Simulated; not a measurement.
System: YMn₂Si₂, space group I4/mmm (No. 139).

Structure:
```xyz
5
Lattice="-1.9620 1.9620 5.2285 1.9620 -1.9620 5.2285 1.9620 1.9620 -5.2285" Properties=species:S:1:pos:R:3 pbc="T T T"
Y     0.0000    0.0000    0.0000
Mn    0.0000    1.9620    2.6143
Mn    1.9620    0.0000    2.6143
Si    0.0000    0.0000    3.9214
Si    0.0000    0.0000    6.5356
```

One of the inputs:
```
crystal:
  lattice:
    - [-1.962, 1.962, 5.2285]
    - [1.962, -1.962, 5.2285]
    - [1.962, 1.962, -5.2285]
  atoms:
    - { symbol: "Y", position: [0.0, 0.0, 0.0] }
    - { symbol: Mn, position: [0.75, 0.25, 0.5], spin: 4.0 }
    - { symbol: Mn, position: [0.25, 0.75, 0.5], spin: 4.0 }
    - { symbol: Si, position: [0.375, 0.375, 0.0] }
    - { symbol: Si, position: [0.625, 0.625, 0.0] }
basis:
  ecutwfc: 420
kpoints:
  mp_grid: { grid: [12, 12, 12] }
hamiltonian:
  xc: pbe
scf:
  occupations: { method: gaussian, width: 0.1 }
  lower_state_search: "off"
output:
  forces: true
  stress: true
  eigenvalues: true
  populations: true
magnetization:
  spin_polarized: true
relax:
  adjacent_minimum: "off"
  f_tol: 0.01
  max_steps: 60
  cell: { stress_tol: 0.05 }
```

Command:
```bash
dft run input.yaml --threads 1 --pin off --max-ram 2560MiB --backend cpu --events-out ev --progress --plain --runs-dir out
```

Computed with an electronic-structure code: several magnetic starts of one crystal ranked with cell and atoms relaxed in each order, signs over the magnetic atoms (u up, d down), a propagation vector with a half doubling the cell with reversed moments; plane-wave DFT of a periodic cell. Level: PBE.

```json
{"setting": "cell charge", "value": "0 e"}
{"setting": "exact exchange fraction", "value": "0"}
{"setting": "potentials", "value": "PAW default"}
{"setting": "wave cutoff", "value": "420 eV"}
{"setting": "k mesh", "value": "12x12x12"}
{"setting": "k shift", "value": "none"}
{"setting": "occupation rule", "value": "Gaussian"}
{"setting": "occupation width", "value": "0.1 eV"}
```

The k mesh is that of the cell as given; doubled cells use half as many points along the doubled vectors; key: 1 = non-magnetic; 2 = ferromagnetic; 3 = antiferromagnetic doubled q=(1/2 1/2 1/2).

Predict the energy above the lowest of each magnetic start.

Among these starts the lowest is no. 3; the next, no. 2, is 5 meV/atom higher.

```tsv
magnetic start	energy above the lowest (meV/atom)	largest site moment (μB)	final order
no. 1	117	0.000	non-magnetic
no. 2	5	1.808	ferromagnetic
no. 3	0	1.903	antiferromagnetic
```

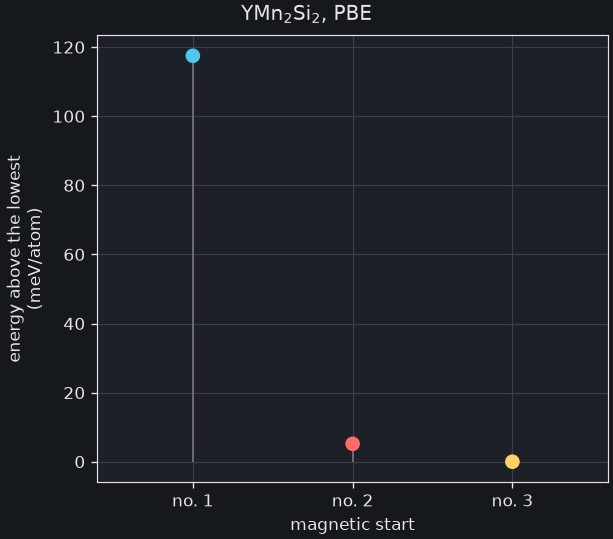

Time and hardware: 3 timed runs behind this (PBE cell relaxation; inputs of 5 to 10 atoms) took 2.4 to 8.6 min of wall time each, on one thread of Arm Neoverse V1. The hosts were shared with other jobs. The program was a development build.
